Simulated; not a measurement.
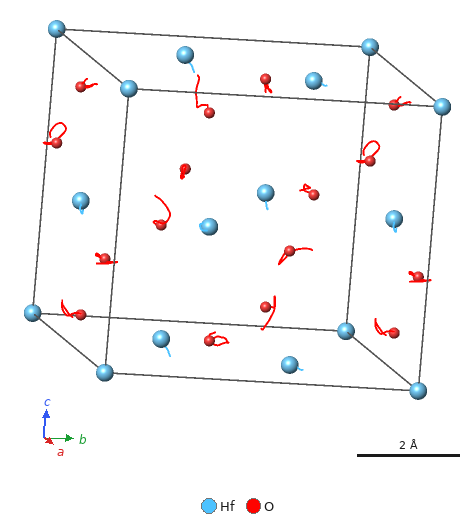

A Born-Oppenheimer molecular dynamics run of an 18-atom cell of HfO2 (set up in Fm-3m), 82 fs long. Lines trace each atom's path, in the colour of its element; spheres stand at the starting positions. Seen slightly off an axis in the reduced simulation cell.

Theory: DFT PBE, scalar-relativistic, plane waves, PAW. Settings: plane-wave cutoff 420 eV; k-point mesh 2 × 2 × 2; Fermi-Dirac smearing 0.224 eV; volume 1.1 times that of the reference cell; Langevin thermostat (NVT); set temperature 2600 K; time step 2 fs; friction 0.02 per fs.

**What do the traces tell about the motion?**

Root-mean-square distances from the starting positions over the second half, with the common drift of all atoms taken out: O 0.39 Å, Hf 0.33 Å. The run lasts only 82 fs, too short to tell vibration from diffusion. The run was cut off by its time limit after 41 steps.

The PBE dynamics run behind this (18 atoms in its input) was stopped at its time limit after 2.6 min of wall time on 4 threads of Arm Neoverse V2. The host was shared, so the time is rough. The program was a development build.
